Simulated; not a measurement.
# Ti (Titanium) (P6_3/mmc): reference runs

How does Ti (Titanium) come out in PBE? The cell is run as given and disturbed.

All numbers are computed with an electronic-structure code; they aren't measurements. Logs are shortened: lines on timing, memory, paths and dates and some standing lists are left out, and cuts for length are marked.

**1. Starting point**

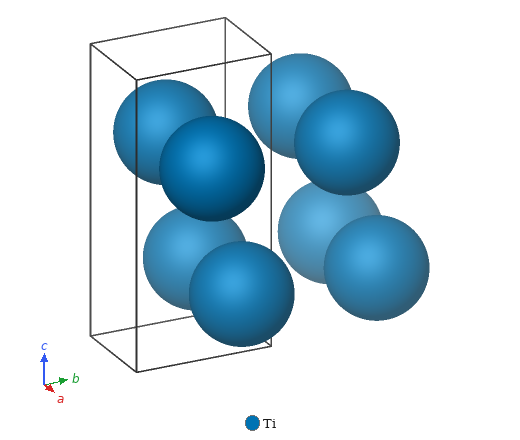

The structure, seen slightly off an axis (titanium blue).

**2. Single point, PBE**

Input file input.yaml:

```yaml
crystal:
  lattice:
    - [2.95, 0.0, 0.0]
    - [-1.475, 2.5547749412, 0.0]
    - [0.0, 0.0, 4.68]
  atoms:
    - { symbol: Ti, position: [0.6666666667, 0.3333333333, 0.75] }
    - { symbol: Ti, position: [0.3333333333, 0.6666666667, 0.25] }
kpoints:
  mp_grid: { grid: [10, 10, 6] }
scf:
  occupations: { method: fermi_dirac, width: 0.05 }
hamiltonian:
  xc: pbe
  pseudopotentials: { kind: all_electron, lapw: { basis_error: 0.001 } }
output:
  forces: true
  stress: true
  eigenvalues: true
  populations: true
```

Potentials or basis: all-electron LAPW, scalar-relativistic.

The run is started by

```sh
$ dft run input.yaml --threads 1 --pin off --max-ram 2560MiB --backend cpu --events-out ev --progress --plain --runs-dir out
```

Standard output:

```text
Warning: RAYON_NUM_THREADS=1 ignored (pool sized by the plan → 1); use --threads N
Ti: projections on atomic orbitals take those of the free atom 1s2 2s2 2p6 3s2 3p6 3d2 4s2, of charge +0.00 (hamiltonian.pseudopotentials.projection_atoms)
LAPW: plane waves up to 7.601 Å⁻¹, error target 1.0e-3 eV per atom; small_component_spin mean_spin; Ti in spheres of 1.447 Å, 12 of its electrons in bands, Dirac shells [] (how accurate: hamiltonian.pseudopotentials.lapw.basis_error, Limitations)
Engine: dft, x86_64-unknown-linux-gnu
Pseudopotentials: kind: all_electron
Pseudopotential: Ti, LAPW, valence charge 12, lapw/all_electron/scalar/gaussian/Ti, Koelling and Harmon's equation, gaussian nucleus
Functional definition: PBE
  parameter kappa = 0.804
  parameter beta = 0.06672455060314922
  exchange = pbe_x(kappa = kappa, mu = beta*pi^2/3)
  correlation = pbe_c(beta = beta)
Crystal: 2 atoms, lattice volume = 35.271 Å³
Basis set: ecut = 220.1462142393705 eV, 263 PW (Γ), exchange–correlation at level 2
Bands: 16, of which v1, the nominal top of the filled ones, is band 12 counted from 1 (11 counted from 0)
Symmetry: 24 space group operations
Space group: P63/mmc (ITA 194), of the structure as read, at distance tolerance 3.3e-5 Å
k-points: 56 of 600
Non-local potential: Ti, projectors of the file, none
Initial density: superposition of atomic densities (chi_scale 0.1, normalization cell)
Initial wavefunctions: plane waves of lowest kinetic energy (no species holds an atomic orbital)
Functional: x = pbe(κ = 0.804, μ = 0.2195149727645171), c = pbe(β = 0.06672455060314922)
iter 1 solved again at ethr=7.16e-4 eV; its pass at ethr=1.00e-1 eV (dr2=1.72e-1 eV) is discarded
SCF iter   1: F=—  HF=-46467.039050 eV  |F-HF|=—  |Δ(HF+E_count)|=         —  Δρ=2.58e-2  dr2=1.73e-1  ethr=7.16e-4  ⟨swp⟩=2.7  Hψ=6371  notcnv=0
preconditioner: auto → none  [metal: Δε(μ)=0.022 eV  Ē_g=3.096 eV  σ=0.050 eV  W_gap=0.11  n_scr=8 (ndim 8)  ℏωp=17.7 eV  f_vac=0.000  D(μ)=1.87/eV (n_scr^D=22)  sad-step TF]
SCF iter   2: F=—  HF=-46466.691231 eV  |F-HF|=—  |Δ(HF+E_count)|=   3.48e-1  Δρ=9.12e-3  dr2=3.03e-2  ethr=7.16e-4  ⟨swp⟩=3.0  Hψ=3337  notcnv=0
SCF iter   3: F=—  HF=-46466.667361 eV  |F-HF|=—  |Δ(HF+E_count)|=   2.39e-2  Δρ=6.06e-3  dr2=1.15e-2  ethr=1.26e-4  ⟨swp⟩=2.4  Hψ=3057  notcnv=0
iter 4 solved again at ethr=5.32e-7 eV; its pass at ethr=4.80e-5 eV (dr2=1.28e-4 eV) is discarded
SCF iter   4: F=—  HF=-46466.666350 eV  |F-HF|=—  |Δ(HF+E_count)|=         —  Δρ=6.48e-4  dr2=1.27e-4  ethr=5.32e-7  ⟨swp⟩=2.0  Hψ=4684  notcnv=0
the basis was enlarged: its passes take 130.3 KiB over the memory plan, 1 of 1 planned eigensolver slots
SCF iter   5: F=—  HF=-46466.666353 eV  |F-HF|=—  |Δ(HF+E_count)|=   2.75e-6  Δρ=9.08e-5  dr2=2.44e-6  ethr=5.30e-7  ⟨swp⟩=2.0  Hψ=2847  notcnv=0
SCF iter   6: F=—  HF=-46466.666353 eV  |F-HF|=—  |Δ(HF+E_count)|=   4.17e-7  Δρ=1.23e-5  dr2=3.82e-8  ethr=1.02e-8  ⟨swp⟩=2.2  Hψ=2860  notcnv=0
SCF iter   7: F=-46466.666352 eV  HF=-46466.666352 eV  |F-HF|=3.49e-10  |Δ(HF+E_count)|=   8.47e-8  Δρ=8.89e-7  dr2=2.34e-10  ethr=1.59e-10  ⟨swp⟩=3.0  Hψ=3077  notcnv=0
SCF 1 converged in 7 iterations: F = -46466.666352 eV  dr2 = 2.34e-10
SCF converged after 7 iterations
Free energy (F): -46466.666352 eV
Harris-Foulkes:  -46466.666352 eV  (|F-HF|=3.49e-10)
Internal energy: -46466.646832 eV  (E = F + TS)
E sigma→0 (E₀):  -46466.656592 eV
Entropy (-TS):   -0.019521 eV (-9.760 meV/atom)
Fermi energy:    13.539181 eV
--- Per-component energies (eV) ---
  E_band       = -311.302219
  E_kinetic    = 46914.362080
  E_xc         = -2295.659879
  E_electrostatic = -91085.349033  (all electrons and nuclei)
  E_smearing   = -0.019521  (= −TS)
  E_closure    = 0.000000  (closes the sum)
  E_atoms      = -46453.242101  (free atoms, spherical and without spin; not in F)
  Σ components = -46466.666352   (vs F -46466.666352, Δ=0.00e0)
  Basis errors (estimates in eV, not in F): energy 1.3e-4 per atom: plane waves 8.8e-5 (4.5e-5 summed), levels above the bands 6.1e-16, relativity 9.1e-9, radial functions 4.3e-5, core shells 2.4e-8; eigenvalues (radial functions only) 9.5e-7; not estimated: angular momenta, meshes, grids; target (lapw.basis_error) 1.0e-3; muffin-tin radii Ti 1.447 Å
--- Forces (eV/Å), atoms counted from 1 ---
  atom   1  Ti     0.00000000    -0.00000000     0.00000000
  atom   2  Ti    -0.00000000     0.00000000    -0.00000000
  max |Σ_I F_I| component: 3.70e-17 eV/Å
--- Stress (GPa, compression-positive) ---
       -1.339517       0.000000       0.000000
        0.000000      -1.339517       0.000000
        0.000000       0.000000      -1.728847
  P = ⅓ Tr σ = -1.4693 GPa (-14.693 kbar)
--- Band table (eV; the first three rows and the last of 56) ---
  k-point 0: bands = ["-43.2952", "-43.1663", "-19.8813", "-19.2682", "-19.2682", "-19.2065", "-19.1723", "-19.1723", "7.3981", "10.9000", "14.2554", "14.3187", "14.3187", "14.4174", "14.8042", "14.8042"]
  k-point 1: bands = ["-43.2867", "-43.1750", "-19.8378", "-19.2618", "-19.2618", "-19.2535", "-19.1788", "-19.1788", "7.6274", "10.7625", "13.9136", "14.2273", "14.2273", "14.2925", "14.6861", "14.6861"]
  k-point 2: bands = ["-43.2632", "-43.1988", "-19.7176", "-19.3804", "-19.2443", "-19.2443", "-19.1964", "-19.1964", "8.2790", "10.1923", "13.5313", "13.9738", "14.1531", "14.1531", "14.4383", "14.4383"]
  k-point 55: bands = ["-43.1554", "-43.1554", "-19.7096", "-19.7096", "-19.5111", "-19.5111", "-19.2979", "-19.2979", "12.0476", "12.0476", "12.7634", "12.7634", "13.3120", "13.3120", "15.1807", "15.1807"]
--- Löwdin populations: 2 sites ---
  site symbol       q [e]
     0     Ti     21.8720
     1     Ti     21.8720
  spilling = 0.005819 (of n_electrons = 44.000000)
```

Run time: 8.8 s. Hardware: 1 thread of Intel Xeon Platinum 8259CL at 2.50GHz (Skylake/Cascade Lake), shared host; peak memory 0.37 GiB.

Results:

```
Free energy            : -46466.6664 eV
Pressure               : -1.5 GPa
Band gap on the k mesh : none (metal or under the smearing width)
```

**3. Single point, PBE (atoms moved at random, drawn with an rms of 0.05 Å)**

Changes to input.yaml since step 2:

```diff
@@ -6,4 +6,4 @@
   atoms:
-    - { symbol: Ti, position: [0.6666666667, 0.3333333333, 0.75] }
-    - { symbol: Ti, position: [0.3333333333, 0.6666666667, 0.25] }
+    - { symbol: Ti, position: [0.686162, 0.32688, 0.748487] }
+    - { symbol: Ti, position: [0.337973, 0.672908, 0.24873] }
 kpoints:
```

Potentials or basis: all-electron LAPW, scalar-relativistic.

The run is started by

```sh
$ dft run input.yaml --threads 1 --pin off --max-ram 2560MiB --backend cpu --events-out ev --progress --plain --runs-dir out
```

Standard output:

```text
Warning: RAYON_NUM_THREADS=1 ignored (pool sized by the plan → 1); use --threads N
Ti: projections on atomic orbitals take those of the free atom 1s2 2s2 2p6 3s2 3p6 3d2 4s2, of charge +0.00 (hamiltonian.pseudopotentials.projection_atoms)
LAPW: plane waves up to 7.655 Å⁻¹, error target 1.0e-3 eV per atom; small_component_spin mean_spin; Ti in spheres of 1.436 Å, 12 of its electrons in bands, Dirac shells [] (how accurate: hamiltonian.pseudopotentials.lapw.basis_error, Limitations)
[... 8 set-up lines as earlier in the session ...]
Crystal: 2 atoms, lattice volume = 35.271 Å³
Basis set: ecut = 223.27720694696654 eV, 287 PW (Γ), exchange–correlation at level 2
[... 37 lines left out ...]
--- Forces (eV/Å), atoms counted from 1 ---
  atom   1  Ti    -0.09523693     0.04876537     0.00296725
  atom   2  Ti     0.09523693    -0.04876537    -0.00296725
  max |Σ_I F_I| component: 0.00e0 eV/Å
--- Stress (GPa, compression-positive) ---
       -1.752145       0.710609      -0.001516
        0.710609      -1.019907       0.000753
       -0.001516       0.000753      -1.687324
  P = ⅓ Tr σ = -1.4865 GPa (-14.865 kbar)
--- Band table (eV; the first three rows and the last of 304) ---
  k-point 0: bands = ["-43.2941", "-43.1647", "-19.8807", "-19.2767", "-19.2578", "-19.2032", "-19.1786", "-19.1652", "7.3985", "10.9013", "14.2565", "14.2882", "14.3549", "14.3820", "14.7896", "14.8494"]
  k-point 1: bands = ["-43.2855", "-43.1734", "-19.8370", "-19.2693", "-19.2569", "-19.2459", "-19.1839", "-19.1727", "7.6278", "10.7635", "13.9122", "14.2049", "14.2602", "14.2640", "14.6641", "14.7340"]
  k-point 2: bands = ["-43.2620", "-43.1973", "-19.7164", "-19.3783", "-19.2490", "-19.2374", "-19.1983", "-19.1932", "8.2794", "10.1928", "13.5313", "13.9614", "14.1542", "14.1616", "14.4088", "14.4828"]
  k-point 303: bands = ["-43.1616", "-43.1614", "-19.7692", "-19.7692", "-19.3680", "-19.3676", "-19.3247", "-19.3240", "11.0845", "11.0856", "12.7042", "12.7073", "14.8232", "14.8239", "15.2447", "15.2499"]
--- Löwdin populations: 2 sites ---
  site symbol       q [e]
     0     Ti     21.8722
     1     Ti     21.8722
  spilling = 0.005809 (of n_electrons = 44.000000)
```

Run time: 42 s. Hardware: 1 thread of Intel Xeon Platinum 8259CL at 2.50GHz (Skylake/Cascade Lake), shared host; peak memory 0.65 GiB.

What came out:

- Free energy: -46466.6625 eV
- Pressure: -1.5 GPa
- Largest force: 0.107 eV/Å
- Band gap on the k mesh: none (metal or under the smearing width)

Forces in eV/Å, atoms in the order of the input:
```
Ti  -0.095  0.049  0.003
Ti   0.095 -0.049 -0.003
```

Stress tensor (GPa, compression positive):
```
-1.75  0.71  0.00
 0.71 -1.02  0.00
 0.00  0.00 -1.69
```
